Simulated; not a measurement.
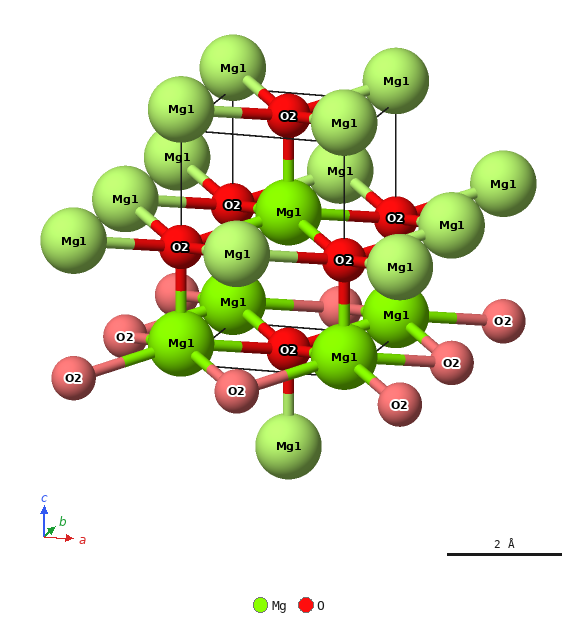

**Figure 1.** The input geometry of run 1 (ball-and-stick view of the cell 2 times as large as that of the calculation, set on its symmetry axes, seen slightly off an axis; neighbours outside the cell are drawn fainter; atoms are numbered from 1 in the order of the input). Near neighbours in the crystal (not all of them lie inside the picture): Mg has 5 O at 1.76 to 2.17 Å; O has 5 Mg at 1.76 to 2.17 Å.

**What a change does: single-point calculation on MgO**

System: MgO (I4mm, 2 atoms in the cell).
Method of run 1: DFT PBEsol, scalar-relativistic, plane waves, PAW, no spin polarisation.

The structure derives from an entry of the Crystallography Open Database. Text and figures count atoms from 1; the logs count them from 0 in places.

Input file, run 1:
```yaml
crystal:
  lattice:
    - [0.0, 2.13515, 2.13515]
    - [2.13515, 0.0, 2.13515]
    - [2.13515, 2.13515, 0.0]
  atoms:
    - { symbol: Mg, position: [0.0878158443, -0.0878158443, 0.0878158443] }
    - { symbol: O, position: [0.5, 0.5, 0.5] }
basis:
  ecutwfc: 420
kpoints:
  mp_grid: { grid: [10, 10, 10] }
hamiltonian:
  xc: pbesol
scf:
  occupations: { method: gaussian, width: 0.05 }
output:
  forces: true
  stress: true
  eigenvalues: true
```

Hardware: 1 thread of an Arm (aarch64) CPU, shared host.

Output, shortened to warnings, some set-up lines, iterations and results (run 1):
```
Basis set: ecut = 420 eV, 339 PW (Γ), exchange–correlation on 48×48×48 points (8 copies of the dense FFT grid, shifted against one another)
Symmetry: 8 space group operations
k-points: 102 of 1000 (time reversal used)
Initial density: superposition of atomic densities (neutral atoms: chi_scale 0, normalization atom), corrected by the library's trained network
[...]
SCF iter   1: F=—  HF=-2475.379365 eV  |F-HF|=—  |Δ(HF+E_count)|=         —  Δρ=1.50e-2  dr2=3.54e-2  ethr=1.77e-3  ⟨swp⟩=5.5  Hψ=7344  notcnv=0
SCF iter   2: F=—  HF=-2475.369896 eV  |F-HF|=—  |Δ(HF+E_count)|=   9.47e-3  Δρ=4.10e-3  dr2=3.31e-3  ethr=2.21e-4  ⟨swp⟩=2.0  Hψ=2432  notcnv=0
SCF iter   3: F=—  HF=-2475.369060 eV  |F-HF|=—  |Δ(HF+E_count)|=   8.35e-4  Δρ=6.35e-4  dr2=4.79e-5  ethr=2.07e-5  ⟨swp⟩=2.1  Hψ=1547  notcnv=0
SCF iter   4: F=—  HF=-2475.369055 eV  |F-HF|=—  |Δ(HF+E_count)|=   5.83e-6  Δρ=3.55e-5  dr2=2.16e-7  ethr=2.99e-7  ⟨swp⟩=1.8  Hψ=1405  notcnv=0
SCF iter   5: F=-2475.369055 eV  HF=-2475.369055 eV  |F-HF|=4.24e-9  |Δ(HF+E_count)|=   2.28e-8  Δρ=7.87e-6  dr2=4.54e-9  ethr=1.35e-9  ⟨swp⟩=2.2  Hψ=1690  notcnv=0
SCF iter   6: F=-2475.369055 eV  HF=-2475.369055 eV  |F-HF|=3.00e-11  |Δ(HF+E_count)|=   4.96e-9  Δρ=1.15e-6  dr2=1.04e-10  ethr=2.84e-11  ⟨swp⟩=2.1  Hψ=3931  notcnv=0
SCF 1 converged in 6 iterations: F = -2475.369055 eV  dr2 = 1.04e-10
SCF converged after 6 iterations
Free energy (F): -2475.369055 eV
Harris-Foulkes:  -2475.369055 eV  (|F-HF|=3.00e-11)
Internal energy: -2475.369055 eV  (E = F + TS)
E sigma→0 (E₀):  -2475.369055 eV
Fermi energy:    9.498592 eV
--- Per-component energies (eV) ---
  E_band       = -299.984629
  E_kinetic    = 255.329158
  E_local      = -1656.515115  (includes V_loc(G=0)·N_el)
  E_nonlocal   = 144.043533
  E_hartree    = 575.879664
  E_xc         = -103.895577
  E_vxc        = -133.859101  (∫ρ·V_xc dr)
  E_paw        = -432.893624  (= ΣΔE_a)
  E_vpaw       = -60.744858  (= ΣTr[D̂ρ^β])
  E_aug_tail   = 0.002450  (compensation charges beyond the density's cutoff)
  E_ewald      = -1257.413693
  E_core_change = 0.094150  (= ΣΔE_core)
  E_smearing   = -0.000000  (= −TS)
  E_closure    = 0.000000  (closes the sum)
  Σ components = -2475.369055   (vs F -2475.369055, Δ=0.00e0)
--- Forces (eV/Å), atoms counted from 1 ---
  atom   1  Mg     0.00000000    -3.65288640     0.00000000
  atom   2  O      0.00000000     3.65288879    -0.00000000
  max |Σ_I F_I| component: 2.39e-6 eV/Å
--- Stress (GPa, compression-positive) ---
       -7.863986      -0.000000       0.000000
       -0.000000      41.289864       0.000000
        0.000000       0.000000      -7.863986
  P = ⅓ Tr σ = 8.5206 GPa (85.206 kbar)
```

Run 2 used a changed input.

The two runs side by side:

| quantity | run 1 | run 2 |
| --- | --- | --- |
| outcome | converged | converged |
| free energy per atom (eV) | −1237.6845 | −1237.8850 |
| gap on the mesh (eV) | 4.23 | 4.24 |
| pressure (GPa) | 8.52 | −2.70 |
| largest force (eV/Å) | 3.653 | 1.048 |
| SCF iterations | 6 | 6 |
| irreducible k-points | 102 | 102 |
| plane waves at Γ | 339 | 339 |
| wall time (shared host) | 1.9 s | 1.9 s |

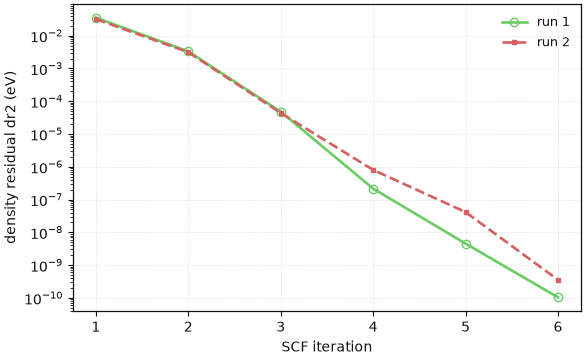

**Figure 2.** Convergence of the two runs: density residual dr2 against the SCF iteration. Run 1 takes 6 iterations in all, and run 2 takes 6.

What was changed in the input?

The change (lines with − go, lines with + come):
```diff
-    - { symbol: Mg, position: [0.0878158443, -0.0878158443, 0.0878158443] }
+    - { symbol: Mg, position: [0.0439079222, -0.0439079222, 0.0439079222] }
```

With the same functional and potentials, run 2 lies 200.4 meV per atom lower. The pressure goes from 8.52 to −2.70 GPa. The largest force goes from 3.653 to 1.048 eV/Å. The number of SCF iterations is the same.

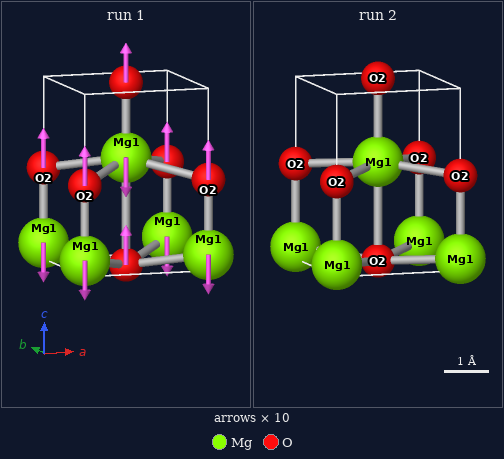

**Figure 3.** The two input geometries at one scale (ball-and-stick view of the cell 2 times as large as that of the calculation, set on its symmetry axes, seen slightly off an axis). The pink arrows on the first give the shifts of the atoms relative to the cell, magnified 10 times. The largest moves, 0.094 Å, are those of Mg1 and O2. By element the largest moves are Mg 0.094 Å, O 0.094 Å. The cell stays as it was. Among the contacts that change: Mg1–O2 2.510 → 2.323 Å.

Output, shortened to warnings, some set-up lines, iterations and results (run 2):
```
Basis set: ecut = 420 eV, 339 PW (Γ), exchange–correlation on 48×48×48 points (8 copies of the dense FFT grid, shifted against one another)
Symmetry: 8 space group operations
k-points: 102 of 1000 (time reversal used)
Initial density: superposition of atomic densities (neutral atoms: chi_scale 0, normalization atom), corrected by the library's trained network
[...]
SCF iter   1: F=—  HF=-2475.779177 eV  |F-HF|=—  |Δ(HF+E_count)|=         —  Δρ=1.43e-2  dr2=3.20e-2  ethr=1.77e-3  ⟨swp⟩=5.5  Hψ=7019  notcnv=0
SCF iter   2: F=—  HF=-2475.770706 eV  |F-HF|=—  |Δ(HF+E_count)|=   8.47e-3  Δρ=4.04e-3  dr2=3.14e-3  ethr=2.00e-4  ⟨swp⟩=2.0  Hψ=2427  notcnv=0
SCF iter   3: F=—  HF=-2475.769926 eV  |F-HF|=—  |Δ(HF+E_count)|=   7.80e-4  Δρ=6.30e-4  dr2=4.38e-5  ethr=1.96e-5  ⟨swp⟩=2.0  Hψ=1609  notcnv=0
SCF iter   4: F=—  HF=-2475.769919 eV  |F-HF|=—  |Δ(HF+E_count)|=   6.76e-6  Δρ=9.78e-5  dr2=8.04e-7  ethr=2.74e-7  ⟨swp⟩=2.2  Hψ=1843  notcnv=0
SCF iter   5: F=-2475.769919 eV  HF=-2475.769919 eV  |F-HF|=3.31e-8  |Δ(HF+E_count)|=   6.37e-7  Δρ=2.22e-5  dr2=4.15e-8  ethr=5.02e-9  ⟨swp⟩=2.4  Hψ=1994  notcnv=0
SCF iter   6: F=-2475.769919 eV  HF=-2475.769919 eV  |F-HF|=9.09e-11  |Δ(HF+E_count)|=   1.19e-8  Δρ=1.98e-6  dr2=3.55e-10  ethr=2.60e-10  ⟨swp⟩=2.1  Hψ=4109  notcnv=0
SCF 1 converged in 6 iterations: F = -2475.769919 eV  dr2 = 3.55e-10
SCF converged after 6 iterations
Free energy (F): -2475.769919 eV
Harris-Foulkes:  -2475.769919 eV  (|F-HF|=9.09e-11)
Internal energy: -2475.769919 eV  (E = F + TS)
E sigma→0 (E₀):  -2475.769919 eV
Fermi energy:    9.604374 eV
--- Per-component energies (eV) ---
  E_band       = -300.403977
  E_kinetic    = 254.155957
  E_local      = -1633.801413  (includes V_loc(G=0)·N_el)
  E_nonlocal   = 143.749634
  E_hartree    = 565.173466
  E_xc         = -103.604750
  E_vxc        = -133.477392  (∫ρ·V_xc dr)
  E_paw        = -433.105339  (= ΣΔE_a)
  E_vpaw       = -61.379784  (= ΣTr[D̂ρ^β])
  E_aug_tail   = 0.002433  (compensation charges beyond the density's cutoff)
  E_ewald      = -1268.434058
  E_core_change = 0.094150  (= ΣΔE_core)
  E_smearing   = -0.000000  (= −TS)
  E_closure    = 0.000000  (closes the sum)
  Σ components = -2475.769919   (vs F -2475.769919, Δ=0.00e0)
--- Forces (eV/Å), atoms counted from 1 ---
  atom   1  Mg     0.00000000    -1.04773015     0.00000000
  atom   2  O      0.00000000     1.04773092     0.00000000
  max |Σ_I F_I| component: 7.75e-7 eV/Å
--- Stress (GPa, compression-positive) ---
       -6.340764      -0.000000       0.000000
       -0.000000       4.588931       0.000000
        0.000000       0.000000      -6.340764
  P = ⅓ Tr σ = -2.6975 GPa (-26.975 kbar)
```
